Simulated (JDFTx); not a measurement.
## Geometry relaxation of PbS (part 3 of 3)

The same run, continued: PbS (Cmcm, 4 atoms in the cell); Kohn-Sham DFT of a periodic cell, LDA, PseudoDojo-SR-LDA-0.4.1-standard, no spin polarisation (JDFTx 1.7.0 (patched build)); cutoff 761.92 eV, 4×4×3 k-mesh, fermi-dirac of 0.05 eV. The structure derives from a Materials Project entry.

Geometry of the input (Å; fractional positions):
```
2.0800  -5.9913  0.0000
2.0800  5.9913  0.0000
0.0000  0.0000  4.2793
Pb 0.1306  0.8694  0.2500
Pb 0.8694  0.1306  0.7500
S  0.3548  0.6452  0.2500
S  0.6452  0.3548  0.7500
```

## Output, continued
```
# Forces in Cartesian coordinates:
force Pb   0.000000000000000   0.000162662356533   0.000000000000000 1
force Pb  -0.000000000000000  -0.000162662356533   0.000000000000000 1
force S  -0.000000000000000  -0.000222144857483   0.000000000000000 1
force S   0.000000000000000   0.000222144857483   0.000000000000000 1

# Energy components:
   Eewald =     -113.7177663048732654
       EH =       29.1753920070152297
     Eloc =      -83.5769547027655619
      Enl =      -25.4805110671749233
      Exc =      -45.8505585152192552
 Exc_core =       21.0666850436956317
       KE =       76.7367727440387029
-------------------------------------
     Etot =     -141.6469407952834558
       TS =        0.0000000977218613
-------------------------------------
        F =     -141.6469408930053078

LatticeMinimize: Iter:   9  F: -141.646940893005308  |grad|_K:  4.587e-04  alpha:  1.000e+00  linmin: -3.463e-01

#--- Lowdin population analysis ---
# oxidation-state Pb +0.419 +0.419
# oxidation-state S -0.363 -0.363

-------- Electronic minimization -----------
Will mix electronic density at each iteration.
	FillingsUpdate:  mu: +0.346439919  nElectrons: 40.000000
	FillingsUpdate:  mu: +0.347797397  nElectrons: 40.000000
SCF: Cycle:  0   F: -141.646944342807046   dF: -2.917e-05   |Residual|: 6.686e-04   |deigs|: 9.149e-06
	FillingsUpdate:  mu: +0.347795772  nElectrons: 40.000000
SCF: Cycle:  1   F: -141.646946365735658   dF: -2.023e-06   |Residual|: 3.332e-04   |deigs|: 2.435e-05
	FillingsUpdate:  mu: +0.347792530  nElectrons: 40.000000
[... 6 further cycles ...]
SCF: Cycle:  8   F: -141.646946820861501   dF: -3.807e-10   |Residual|: 4.920e-06   |deigs|: 1.919e-08
	FillingsUpdate:  mu: +0.347790888  nElectrons: 40.000000
SCF: Cycle:  9   F: -141.646946821005997   dF: -1.445e-10   |Residual|: 8.357e-06   |deigs|: 1.113e-07
SCF: Converged (|Delta E|<1.000000e-09 for 2 iters).

Setting wave functions to eigenvectors of Hamiltonian
# Lattice vectors:
R =
[      3.80299      3.80299            0  ]
[      -10.781       10.781            0  ]
[            0            0       7.9725  ]
unit cell volume = 653.748

# Strain tensor in Cartesian coordinates:
[   -0.0324507            0            0  ]
[            0   -0.0477729            0  ]
[            0            0   -0.0141268  ]

# Stress tensor in Cartesian coordinates [Eh/a0^3]:
[   4.8471e-07            0            0  ]
[            0 -9.34175e-07            0  ]
[            0            0 -4.63842e-07  ]

# Ionic positions in lattice coordinates:
ion Pb   0.127073266977364   0.872926733022636   0.250000000000000 1
ion Pb   0.872926733022636   0.127073266977364   0.750000000000000 1
ion S   0.363119978308723   0.636880021691278   0.250000000000000 1
ion S   0.636880021691278   0.363119978308723   0.750000000000000 1

# Forces in Cartesian coordinates:
force Pb  -0.000000000000000   0.000006517758020  -0.000000000000000 1
force Pb  -0.000000000000000  -0.000006517758021   0.000000000000000 1
force S  -0.000000000000000   0.000006110426477   0.000000000000000 1
force S  -0.000000000000000  -0.000006110426477  -0.000000000000000 1

# Energy components:
   Eewald =     -113.8285745700860048
       EH =       29.1050977585185393
     Eloc =      -83.3962728386367047
      Enl =      -25.4800809754204316
      Exc =      -45.8513777752565233
 Exc_core =       21.0666850454294483
       KE =       76.7375766273736701
-------------------------------------
     Etot =     -141.6469467280780066
       TS =        0.0000000929279884
-------------------------------------
        F =     -141.6469468210059972

LatticeMinimize: Iter:  10  F: -141.646946821005997  |grad|_K:  8.485e-05  alpha:  1.000e+00  linmin:  2.723e-02

#--- Lowdin population analysis ---
# oxidation-state Pb +0.418 +0.418
# oxidation-state S -0.363 -0.363

-------- Electronic minimization -----------
Will mix electronic density at each iteration.
	FillingsUpdate:  mu: +0.347790888  nElectrons: 40.000000
	FillingsUpdate:  mu: +0.347636474  nElectrons: 40.000000
SCF: Cycle:  0   F: -141.646946774705611   dF: -4.217e-07   |Residual|: 1.688e-04   |deigs|: 1.085e-07
	FillingsUpdate:  mu: +0.347635124  nElectrons: 40.000000
SCF: Cycle:  1   F: -141.646946885975126   dF: -1.113e-07   |Residual|: 7.938e-05   |deigs|: 3.349e-06
	FillingsUpdate:  mu: +0.347633458  nElectrons: 40.000000
[... 2 further cycles ...]
SCF: Cycle:  4   F: -141.646946913689391   dF: -3.962e-10   |Residual|: 4.694e-06   |deigs|: 2.224e-07
	FillingsUpdate:  mu: +0.347633296  nElectrons: 40.000000
SCF: Cycle:  5   F: -141.646946913802424   dF: -1.130e-10   |Residual|: 2.458e-06   |deigs|: 1.712e-07
SCF: Converged (|Delta E|<1.000000e-09 for 2 iters).

Setting wave functions to eigenvectors of Hamiltonian
# Lattice vectors:
R =
[      3.80191      3.80191            0  ]
[     -10.7857      10.7857            0  ]
[            0            0      7.97384  ]
unit cell volume = 653.956

# Strain tensor in Cartesian coordinates:
[   -0.0327266            0            0  ]
[            0   -0.0473582            0  ]
[            0            0   -0.0139617  ]

# Stress tensor in Cartesian coordinates [Eh/a0^3]:
[  8.90802e-08            0            0  ]
[            0  9.48302e-07            0  ]
[            0            0 -7.47809e-08  ]

# Ionic positions in lattice coordinates:
ion Pb   0.127061960163501   0.872938039836499   0.250000000000000 1
ion Pb   0.872938039836499   0.127061960163501   0.750000000000000 1
ion S   0.363104325213003   0.636895674786997   0.250000000000000 1
ion S   0.636895674786997   0.363104325213003   0.750000000000000 1

# Forces in Cartesian coordinates:
force Pb  -0.000000000000000  -0.000053406266614  -0.000000000000000 1
force Pb  -0.000000000000000   0.000053406266614  -0.000000000000000 1
force S  -0.000000000000000   0.000050582050216   0.000000000000000 1
force S  -0.000000000000000  -0.000050582050216  -0.000000000000000 1

# Energy components:
   Eewald =     -113.8168978039379482
       EH =       29.1106156067282562
     Eloc =      -83.4130698123482688
      Enl =      -25.4802670310695376
      Exc =      -45.8510376751627362
 Exc_core =       21.0666850427796071
       KE =       76.7370248518649305
-------------------------------------
     Etot =     -141.6469468211456899
       TS =        0.0000000926567367
-------------------------------------
        F =     -141.6469469138024238

LatticeMinimize: Iter:  11  F: -141.646946913802424  |grad|_K:  1.252e-04  alpha:  1.000e+00  linmin:  4.660e-01

#--- Lowdin population analysis ---
# oxidation-state Pb +0.419 +0.419
# oxidation-state S -0.363 -0.363

-------- Electronic minimization -----------
Will mix electronic density at each iteration.
	FillingsUpdate:  mu: +0.347633296  nElectrons: 40.000000
	FillingsUpdate:  mu: +0.347482567  nElectrons: 40.000000
SCF: Cycle:  0   F: -141.646946623888113   dF: -6.485e-07   |Residual|: 1.343e-04   |deigs|: 2.350e-07
	FillingsUpdate:  mu: +0.347483271  nElectrons: 40.000000
SCF: Cycle:  1   F: -141.646946751859048   dF: -1.280e-07   |Residual|: 5.697e-05   |deigs|: 2.798e-06
	FillingsUpdate:  mu: +0.347483210  nElectrons: 40.000000
[... 2 further cycles ...]
SCF: Cycle:  4   F: -141.646946775455632   dF: -7.213e-10   |Residual|: 4.688e-06   |deigs|: 1.521e-07
	FillingsUpdate:  mu: +0.347482935  nElectrons: 40.000000
SCF: Cycle:  5   F: -141.646946775706880   dF: -2.512e-10   |Residual|: 7.780e-07   |deigs|: 1.380e-07
SCF: Converged (|Delta E|<1.000000e-09 for 2 iters).

Setting wave functions to eigenvectors of Hamiltonian
LatticeMinimize: 	Wolfe criterion not satisfied: alpha: 1  (E-E0)/|gdotd0|: 4.30622  gdotd/gdotd0: -8.5035 (taking cubic step)

-------- Electronic minimization -----------
Will mix electronic density at each iteration.
	FillingsUpdate:  mu: +0.347482935  nElectrons: 40.000000
	FillingsUpdate:  mu: +0.347621778  nElectrons: 40.000000
SCF: Cycle:  0   F: -141.646946785147890   dF: -5.438e-07   |Residual|: 1.250e-04   |deigs|: 1.961e-07
	FillingsUpdate:  mu: +0.347621104  nElectrons: 40.000000
SCF: Cycle:  1   F: -141.646946894465884   dF: -1.093e-07   |Residual|: 5.275e-05   |deigs|: 2.627e-06
	FillingsUpdate:  mu: +0.347621148  nElectrons: 40.000000
[... 2 further cycles ...]
SCF: Cycle:  4   F: -141.646946914281358   dF: -5.409e-10   |Residual|: 4.266e-06   |deigs|: 1.325e-07
	FillingsUpdate:  mu: +0.347621400  nElectrons: 40.000000
SCF: Cycle:  5   F: -141.646946914453878   dF: -1.725e-10   |Residual|: 6.592e-07   |deigs|: 1.276e-07
SCF: Converged (|Delta E|<1.000000e-09 for 2 iters).

Setting wave functions to eigenvectors of Hamiltonian
# Lattice vectors:
R =
[      3.80192      3.80192            0  ]
[      -10.786       10.786            0  ]
[            0            0      7.97374  ]
unit cell volume = 653.969

# Strain tensor in Cartesian coordinates:
[   -0.0327233            0            0  ]
[            0   -0.0473308            0  ]
[            0            0   -0.0139737  ]

# Stress tensor in Cartesian coordinates [Eh/a0^3]:
[  7.61177e-08            0            0  ]
[            0  9.63126e-07            0  ]
[            0            0 -8.01983e-08  ]

# Ionic positions in lattice coordinates:
ion Pb   0.127064440217368   0.872935559782632   0.250000000000000 1
ion Pb   0.872935559782632   0.127064440217368   0.750000000000000 1
ion S   0.363097152167582   0.636902847832419   0.250000000000000 1
ion S   0.636902847832419   0.363097152167582   0.750000000000000 1

# Forces in Cartesian coordinates:
force Pb  -0.000000000000000  -0.000046750579498  -0.000000000000000 1
force Pb   0.000000000000000   0.000046750579498   0.000000000000000 1
force S   0.000000000000000   0.000038649461008   0.000000000000000 1
force S   0.000000000000000  -0.000038649461008  -0.000000000000000 1

# Energy components:
   Eewald =     -113.8156691711604367
       EH =       29.1114410608128509
     Eloc =      -83.4151322262985246
      Enl =      -25.4802680361352785
      Exc =      -45.8510363526477036
 Exc_core =       21.0666850427753225
       KE =       76.7370328608903378
-------------------------------------
     Etot =     -141.6469468217634073
       TS =        0.0000000926904839
-------------------------------------
        F =     -141.6469469144538778

LatticeMinimize: Iter:  12  F: -141.646946914453878  |grad|_K:  1.112e-04  alpha:  7.958e-02  linmin:  1.430e-02
LatticeMinimize: Converged (|Delta F|<1.000000e-06 for 2 iters).

#--- Lowdin population analysis ---
# oxidation-state Pb +0.419 +0.419
# oxidation-state S -0.363 -0.363

Dumping 'run.eigStats' ...
	eMin: -0.279480 at state 0 ( [ +0.000000 +0.000000 +0.000000 ] spin 0 )
	HOMO: +0.328162 at state 13 ( [ +0.500000 +0.500000 +0.333333 ] spin 0 )
	mu  : +0.347621
	LUMO: +0.367697 at state 12 ( [ +0.500000 +0.500000 +0.000000 ] spin 0 )
	eMax: +0.635112 at state 6 ( [ +0.250000 +0.250000 +0.000000 ] spin 0 )
	HOMO-LUMO gap: +0.039535
	Optical gap  : +0.039791 at state 13 ( [ +0.500000 +0.500000 +0.333333 ] spin 0 )
Done!
```

## Trajectory as extended XYZ (Å, eV, eV/Å), 13 frames, from step=0 to step=12
```
4
Lattice="2.0800 -5.9913 0.0000 2.0800 5.9913 0.0000 0.0000 0.0000 4.2793" Properties=species:S:1:pos:R:3:forces:R:3 step=0 energy=-3854.29528
Pb    2.0800    4.4268    1.0698    0.0000  -0.1056   0.0000
Pb    2.0800   -4.4268    3.2095    0.0000   0.1056   0.0000
S     2.0800    1.7399    1.0698    0.0000  -0.0650   0.0000
S     2.0800   -1.7399    3.2095    0.0000   0.0650   0.0000
4
Lattice="2.0723 -5.9775 0.0000 2.0723 5.9775 0.0000 0.0000 0.0000 4.2639" Properties=species:S:1:pos:R:3:forces:R:3 step=1 energy=-3854.31747
Pb    2.0723    4.4134    1.0660    0.0000  -0.0428   0.0000
Pb    2.0723   -4.4134    3.1980    0.0000   0.0428   0.0000
S     2.0723    1.7339    1.0660    0.0000  -0.0969   0.0000
S     2.0723   -1.7339    3.1980    0.0000   0.0969   0.0000
4
Lattice="2.0415 -5.9251 0.0000 2.0415 5.9251 0.0000 0.0000 0.0000 4.2018" Properties=species:S:1:pos:R:3:forces:R:3 step=2 energy=-3854.37393
Pb    2.0415    4.3698    1.0504    0.0000   0.1323   0.0000
Pb    2.0415   -4.3698    3.1513    0.0000  -0.1323   0.0000
S     2.0415    1.7035    1.0504    0.0000  -0.1592   0.0000
S     2.0415   -1.7035    3.1513    0.0000   0.1592   0.0000
4
Lattice="2.0144 -5.8758 0.0000 2.0144 5.8758 0.0000 0.0000 0.0000 4.1494" Properties=species:S:1:pos:R:3:forces:R:3 step=3 energy=-3854.39021
Pb    2.0144    4.3518    1.0374    0.0000   0.0779   0.0000
Pb    2.0144   -4.3518    3.1121    0.0000  -0.0779   0.0000
S     2.0144    1.6562    1.0374    0.0000  -0.0411   0.0000
S     2.0144   -1.6562    3.1121    0.0000   0.0411   0.0000
4
Lattice="2.0200 -5.8256 0.0000 2.0200 5.8256 0.0000 0.0000 0.0000 4.1694" Properties=species:S:1:pos:R:3:forces:R:3 step=4 energy=-3854.40069
Pb    2.0200    4.3275    1.0424    0.0000   0.0362   0.0000
Pb    2.0200   -4.3275    3.1271    0.0000  -0.0362   0.0000
S     2.0200    1.6327    1.0424    0.0000  -0.0344   0.0000
S     2.0200   -1.6327    3.1271    0.0000   0.0344   0.0000
4
Lattice="2.0202 -5.7735 0.0000 2.0202 5.7735 0.0000 0.0000 0.0000 4.1839" Properties=species:S:1:pos:R:3:forces:R:3 step=5 energy=-3854.40619
Pb    2.0202    4.2963    1.0460    0.0000   0.0373   0.0000
Pb    2.0202   -4.2963    3.1379    0.0000  -0.0373   0.0000
S     2.0202    1.6073    1.0460    0.0000  -0.0428   0.0000
S     2.0202   -1.6073    3.1379    0.0000   0.0428   0.0000
4
Lattice="2.0128 -5.7174 0.0000 2.0128 5.7174 0.0000 0.0000 0.0000 4.2006" Properties=species:S:1:pos:R:3:forces:R:3 step=6 energy=-3854.40853
Pb    2.0128    4.2693    1.0502    0.0000  -0.0573   0.0000
Pb    2.0128   -4.2693    3.1505    0.0000   0.0573   0.0000
S     2.0128    1.5618    1.0502    0.0000   0.0546   0.0000
S     2.0128   -1.5618    3.1505    0.0000  -0.0546   0.0000
4
Lattice="2.0187 -5.7388 0.0000 2.0187 5.7388 0.0000 0.0000 0.0000 4.2005" Properties=species:S:1:pos:R:3:forces:R:3 step=7 energy=-3854.40881
Pb    2.0187    4.2759    1.0501    0.0000   0.0178   0.0000
Pb    2.0187   -4.2759    3.1504    0.0000  -0.0178   0.0000
S     2.0187    1.5855    1.0501    0.0000  -0.0250   0.0000
S     2.0187   -1.5855    3.1504    0.0000   0.0250   0.0000
4
Lattice="2.0168 -5.7274 0.0000 2.0168 5.7274 0.0000 0.0000 0.0000 4.2045" Properties=species:S:1:pos:R:3:forces:R:3 step=8 energy=-3854.40935
Pb    2.0168    4.2698    1.0511    0.0000   0.0027   0.0000
Pb    2.0168   -4.2698    3.1534    0.0000  -0.0027   0.0000
S     2.0168    1.5765    1.0511    0.0000  -0.0084   0.0000
S     2.0168   -1.5765    3.1534    0.0000   0.0084   0.0000
4
Lattice="2.0158 -5.7172 0.0000 2.0158 5.7172 0.0000 0.0000 0.0000 4.2115" Properties=species:S:1:pos:R:3:forces:R:3 step=9 energy=-3854.40962
Pb    2.0158    4.2625    1.0529    0.0000   0.0084   0.0000
Pb    2.0158   -4.2625    3.1586    0.0000  -0.0084   0.0000
S     2.0158    1.5709    1.0529    0.0000  -0.0114   0.0000
S     2.0158   -1.5709    3.1586    0.0000   0.0114   0.0000
4
Lattice="2.0125 -5.7051 0.0000 2.0125 5.7051 0.0000 0.0000 0.0000 4.2189" Properties=species:S:1:pos:R:3:forces:R:3 step=10 energy=-3854.40978
Pb    2.0125    4.2551    1.0547    0.0000   0.0003   0.0000
Pb    2.0125   -4.2551    3.1641    0.0000  -0.0003   0.0000
S     2.0125    1.5618    1.0547    0.0000   0.0003   0.0000
S     2.0125   -1.5618    3.1641    0.0000  -0.0003   0.0000
4
Lattice="2.0119 -5.7075 0.0000 2.0119 5.7075 0.0000 0.0000 0.0000 4.2196" Properties=species:S:1:pos:R:3:forces:R:3 step=11 energy=-3854.40978
Pb    2.0119    4.2571    1.0549    0.0000  -0.0027   0.0000
Pb    2.0119   -4.2571    3.1647    0.0000   0.0027   0.0000
S     2.0119    1.5627    1.0549    0.0000   0.0026   0.0000
S     2.0119   -1.5627    3.1647    0.0000  -0.0026   0.0000
4
Lattice="2.0119 -5.7077 0.0000 2.0119 5.7077 0.0000 0.0000 0.0000 4.2195" Properties=species:S:1:pos:R:3:forces:R:3 step=12 energy=-3854.40978
Pb    2.0119    4.2572    1.0549    0.0000  -0.0024   0.0000
Pb    2.0119   -4.2572    3.1646    0.0000   0.0024   0.0000
S     2.0119    1.5628    1.0549    0.0000   0.0020   0.0000
S     2.0119   -1.5628    3.1646    0.0000  -0.0020   0.0000
```

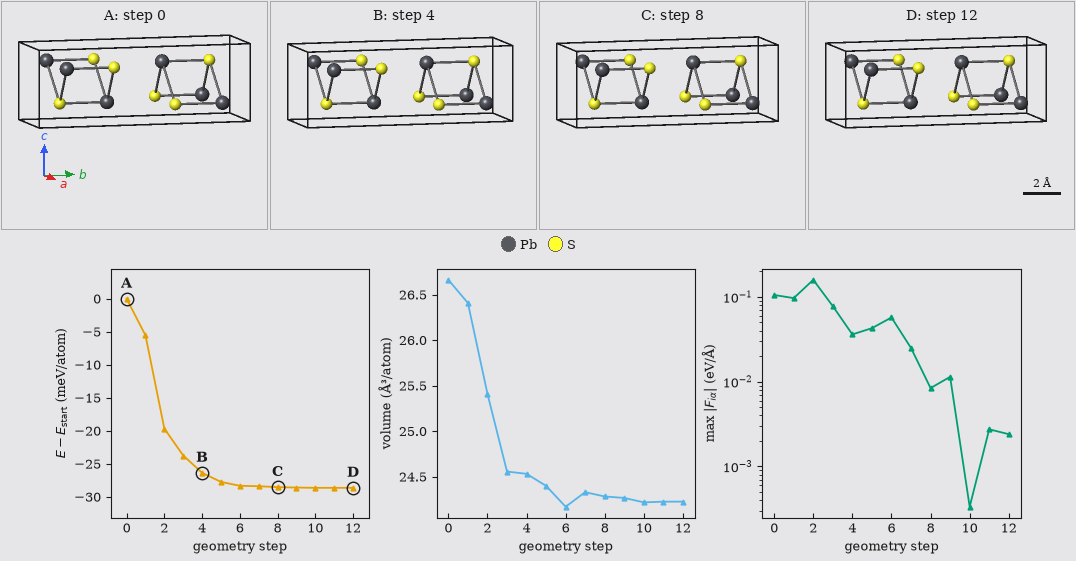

Figure 1. Frames of the relaxation (ball-and-stick view of the cell 2 times as large as that of the calculation, set on its symmetry axes, seen slightly off an axis) above the curves, on which the letters mark them (steps are counted from 0).

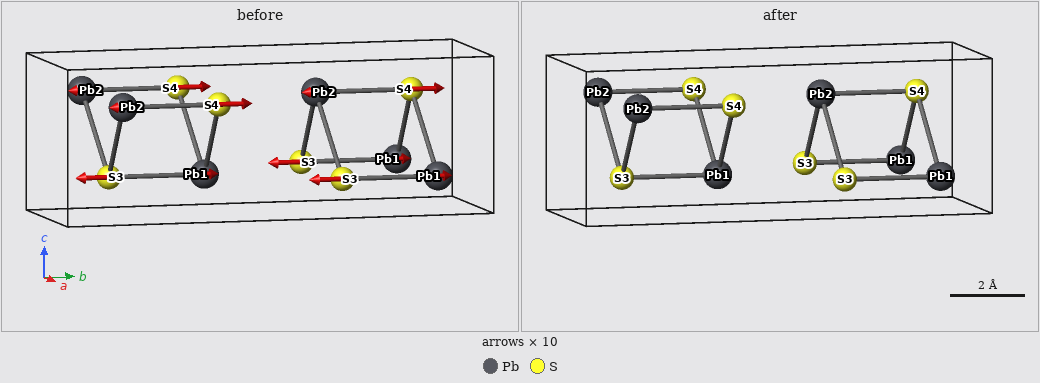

Figure 2. Before (left) and after (right) the relaxation, at one scale (ball-and-stick view of the cell 2 times as large as that of the calculation, set on its symmetry axes, seen slightly off an axis). The red arrows give the displacements (without the part carried along by the change of the cell), magnified 10 times. Over 12 geometry steps the energy falls by 28.6 meV per atom. Largest force component: 0.11 eV/Å at the start, 0.0024 eV/Å at the end. The largest moves relative to the cell, 0.095 Å, are those of S3 and S4. By element the largest moves are S 0.095 Å, Pb 0.040 Å. The volume changes by −9.1 %, with a 4.160 → 4.024 Å (−3.3 %), b 11.983 → 11.415 Å (−4.7 %), c 4.279 → 4.220 Å (−1.4 %). Among the contacts that change: Pb1–S4 2.989 → 2.917 Å, Pb1–S3 2.687 → 2.694 Å. Among the angles that change: Pb1–S4–Pb1 173.3° → 175.6°, S4–Pb1–S4 173.3° → 175.6°. The space group stays Cmcm (No. 63). (Atoms are counted from 1 in the order of the input.)

## Results in brief

- outcome: converged
- space group (tolerance 0.01 Å): Cmcm (63)
- electrons treated: 40
- free energy: −3854.4098 eV
- gap on the k-point mesh: 1.08 eV
- pressure: −0.01 GPa
- final volume: 96.91 Å³
- largest force (length of the vector) at the end: 0.002 eV/Å
- final cell: a = 6.052 Å, b = 6.052 Å, c = 4.220 Å, α = 90.00°, β = 90.00°, γ = 141.17°

## Remarks

Points of doubt noted for this run: coarse mesh. Spin–orbit coupling is left out, which matters for Pb.

Hardware used: one thread of Intel Xeon Platinum 8488C (Sapphire Rapids). The host was shared with other jobs.
